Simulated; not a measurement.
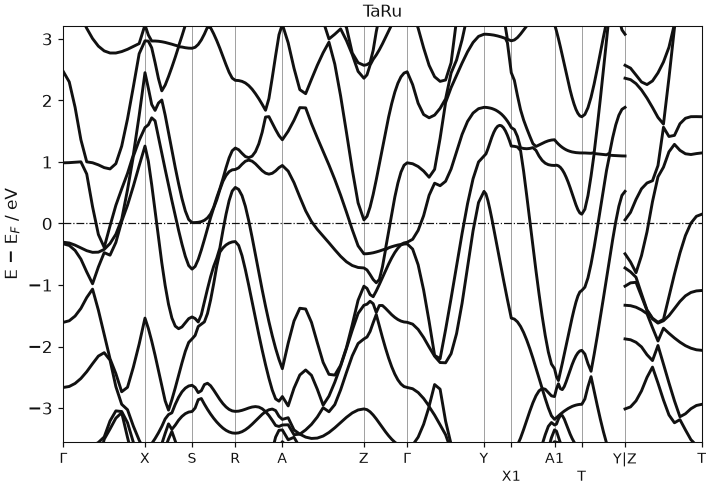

Band structure. Energies are counted from the Fermi level.

System: TaRu, space group Cmmm (No. 65), 2 atoms in the primitive cell.

```cif
data_structure
_symmetry_space_group_name_H-M 'Cmmm'
_symmetry_Int_Tables_number 65
_cell_length_a 3.3082
_cell_length_b 4.6832
_cell_length_c 4.1624
_cell_angle_alpha 90.000
_cell_angle_beta 90.000
_cell_angle_gamma 90.000
_cell_volume 64.49
loop_
_atom_site_label
_atom_site_type_symbol
_atom_site_symmetry_multiplicity
_atom_site_Wyckoff_symbol
_atom_site_fract_x
_atom_site_fract_y
_atom_site_fract_z
_atom_site_occupancy
Ta1 Ta 2 c 0.50000 0.00000 0.50000 1
Ru1 Ru 2 a 0.00000 0.00000 0.00000 1
```

Computed with an electronic-structure code: PBEsol, built-in PAW, no spin polarisation, no spin-orbit coupling, 8×8×6 k mesh, 420 eV cutoff, Fermi-Dirac smearing of 0.05 eV.

Q: Is there a gap at the Fermi level?

A: A metal: 4 bands cross the Fermi level along this path.

Q: Which levels at T lie nearest to the Fermi level?

A: At T the nearest levels lie 1.09 eV below and 0.15 eV above the Fermi level.

Q: On which lines of the path do bands cross the Fermi level?

A: Bands cross the Fermi level on Γ–X, X–S, S–R, R–A, A–Z, Z–Γ, Γ–Y, Y–X1, X1–A1, T–Y and Z–T, and not on A1–T.

Spin-orbit coupling is left out, which matters for Ta. The PAW data sets were made with another functional. The k mesh is thin for a metal, so its Fermi level is uncertain. The cell is at −9 GPa in this functional. The cell comes from a database of computed structures, and whether it is the stable form of this composition wasn't checked. In reduced coordinates of the cell that was run, X is (0.375, 0.375, 0), S is (0, 0.5, 0), R is (0, 0.5, 0.5), A is (0.375, 0.375, 0.5), Z is (0, 0, 0.5), Y is (−0.5, 0.5, 0), X1 is (−0.375, 0.625, 0), A1 is (−0.375, 0.625, 0.5) and T is (−0.5, 0.5, 0.5).

The PBEsol band structure behind this (2 atoms in its input) took 4.3 s of wall time on 2 threads of Arm Neoverse N1, with a peak memory of 0.34 GiB. The command was `dft run input.yaml --threads 2 --pin off --max-ram 5632MiB --backend cpu --events-out ev --progress --plain --runs-dir out`. The host was shared, so the time is rough. The program was a development build.
